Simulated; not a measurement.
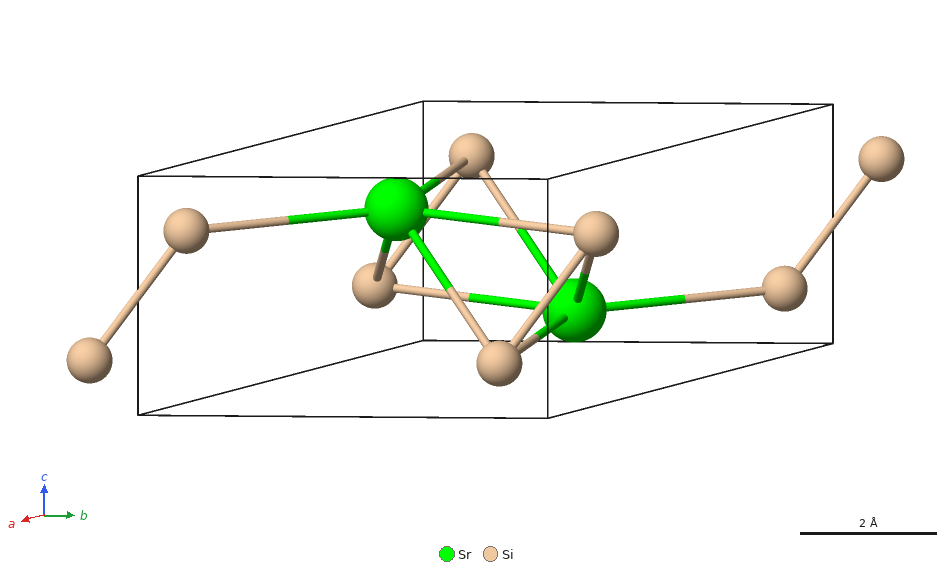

The crystal in a ball-and-stick representation, seen from a general direction. The frame is the simulation cell; atoms at its boundary are shown with their periodic copies.

The run was set up as follows:
```yaml
crystal:
  lattice:
    - [2.43313665, -5.5183898, 0.0]
    - [2.43313665, 5.5183898, 0.0]
    - [0.0, 0.0, 3.6392724]
  atoms:
    - { symbol: Sr, position: [0.6280644453, 0.3719355547, 0.75] }
    - { symbol: Sr, position: [0.3719355547, 0.6280644453, 0.25] }
    - { symbol: Si, position: [0.930347123, 0.069652877, 0.75] }
    - { symbol: Si, position: [0.069652877, 0.930347123, 0.25] }
basis:
  ecutwfc: 420
kpoints:
  mp_grid: { grid: [10, 10, 10] }
hamiltonian:
  xc: pbesol
scf:
  occupations: { method: gaussian, width: 0.1 }
output:
  forces: true
  stress: true
  eigenvalues: true
  write_density: true
  write_potential: true
  elf: true
  volumetric_format: npy
```
Run as:
```sh
dft run input.yaml --threads 1 --pin off --max-ram 1331MiB --backend cpu --events-out ev --progress --plain --runs-dir out
```

The numbers come from DFT PBEsol, scalar-relativistic, plane waves, PAW, using an energy cutoff of 420 eV, a 10×10×10 sampling of the Brillouin zone, Gaussian smearing of 0.1 eV, no spin polarisation.

Predict the gap.

Answer. A metal: bands cross the Fermi level.

Would the cell expand or shrink if it could?

Answer. The computed pressure is 6.2 GPa (compressed: it would expand). The stress isn't hydrostatic: its largest component is 13.2 GPa in size.

The starting point was a structure as deposited in the Crystallography Open Database. The cell was then strained or its atoms displaced on purpose. It was run through an electronic-structure code as a DFT input.

At this level of theory the cell isn't at rest (compressed, at 6 GPa and force components up to 0.9 eV/Å), so its distances can differ from those at equilibrium, the more so the softer the solid.

Time and hardware: the PBEsol single point behind this (4 atoms in its input) needed 28 s on one thread (processor not recorded). The program was a development build.
